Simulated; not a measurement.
Al$_{2}$Cu

Input

```
crystal:
  lattice:
    - [-1.8543191321, 1.8543191321, 3.0335643484]
    - [1.8543191321, -1.8543191321, 3.0335643484]
    - [2.0146926787, 2.0146926787, -3.0335643484]
  atoms:
    - { symbol: Al, position: [0.75, 0.25, 0.5] }
    - { symbol: Al, position: [0.25, 0.75, 0.5] }
    - { symbol: Cu, position: [0.5, 0.5, 0.0] }
basis:
  ecutwfc: 520.0
kpoints:
  mp_grid: { grid: [14, 14, 14] }
hamiltonian:
  xc: lda
  pseudopotentials: { kind: paw, paw: { folder: soft_1 } }
scf:
  occupations: { method: gaussian, width: 0.15 }
output:
  forces: true
  stress: true
  eigenvalues: true
  write_density: true
  write_potential: true
  elf: true
  volumetric_format: npy
```

Run with:

```sh
dft run input.yaml --threads 2 --pin off --max-ram 4096MiB --backend cpu --events-out ev --progress --plain --runs-dir out
```

Below, planes, directions and counts refer to the conventional cell (a = 5.24 Å, b = 5.70 Å, c = 6.07 Å, α = 90.00°, β = 90.00°, γ = 90.00°).

Space group Fmmm; a point of a scan over the structure, not its minimum; a structure from a database of computed crystals, not necessarily the ambient phase; changed on purpose from its base cell (strain +e along x and -e along y -0.0400, strain +e along z and -e/2 along x and y +0.0700); computed without spin polarisation; PAW files of the earlier set (soft_1).

Theory: DFT LDA, scalar-relativistic, plane waves, PAW.

### Predict the valence pseudo-density and electron localisation function between the atoms.

Al–Cu (2.46 Å): ρ at the midpoint is about 0.34 e/Å³; the ELF peaks at about 0.70 between the atoms.
Al–Al (2.62 Å): the density is about 0.26 e/Å³ at the midpoint; the ELF peaks at about 0.75 between the atoms.

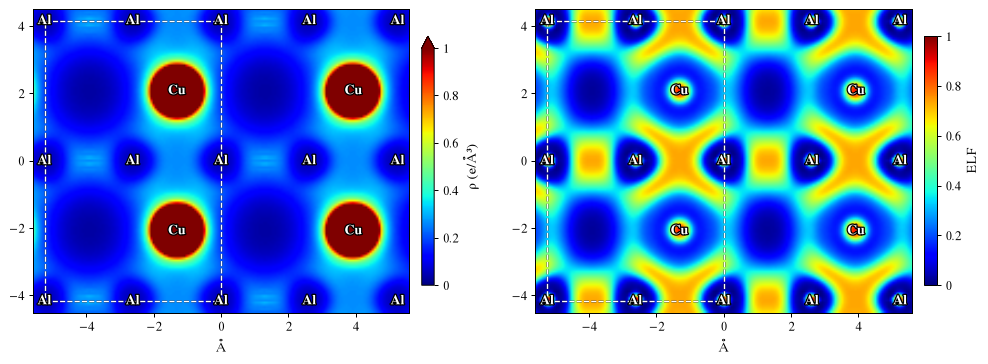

Computed valence pseudo-density and electron localisation function on the (011̄) plane of the conventional cell, in this order. 

Timing: the LDA single point behind this (3 atoms in its input) took 31 s of wall time on 2 threads of Arm Neoverse N1, with a peak memory of 0.59 GiB. The host was shared, so the time is rough. The program was a development build.
